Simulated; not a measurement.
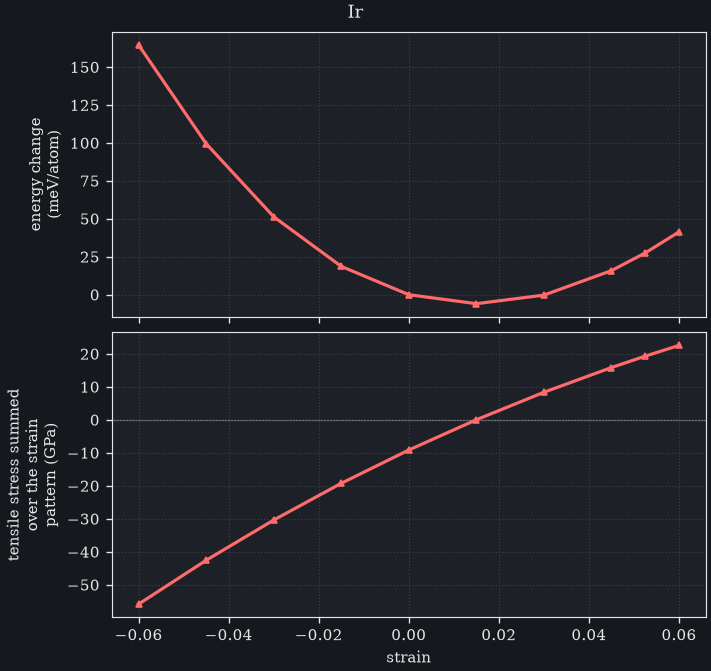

The figure shows the energy change and tensile stress summed over the strain pattern against strain for Ir, space group Fm-3m (No. 225).

Cell as given: a = 2.715 Å, b = 2.715 Å, c = 2.715 Å, α = 60.00°, β = 60.00°, γ = 60.00°; 1 atom.

Calculation: homogeneous strain of a crystal along one Voigt pattern with engineering shear, fractional coordinates fixed, by plane-wave density functional theory with PAW datasets, free energies less that of the undisturbed cell; scalar-relativistic. Level: PBE, no spin polarisation.

- wave cutoff: 420 eV
- k mesh: 22×22×22
- occupations: Gaussian
- smearing width: 0.15 eV
- k shift: (0, 0, 0) (mesh steps)
- start: as given
- strain pattern: (0, 0, 1, 0, 0, 0) (xx yy zz yz xz xy with engineering shear)

The numbers behind the figure:

| strain | energy change (meV/atom) | tensile stress summed over the strain pattern (GPa) |
| --- | --- | --- |
| −0.0600 | 165 | −55.8 |
| −0.0450 | 100 | −42.6 |
| −0.0300 | 51 | −30.4 |
| −0.0150 | 19 | −19.2 |
| 0.0000 | 0 | −9.1 |
| 0.0150 | −6 | 0.0 |
| 0.0300 | 0 | 8.4 |
| 0.0450 | 16 | 15.9 |
| 0.0525 | 28 | 19.3 |
| 0.0600 | 41 | 22.6 |

Limits of the calculation: reference crystal is not relaxed.

Cost: 9 of the runs behind this (PBE single point) needed 5.1 to 8.8 s of wall time each (median 8.6 s), on one thread of Arm Neoverse V1 or Intel Xeon Platinum 8259CL (Skylake/Cascade Lake). Launch command: `dft run input.yaml --threads 1 --pin off --max-ram 2560MiB --backend cpu --events-out ev --progress --plain --runs-dir out`. The hosts were shared with other jobs. The program was a development build.
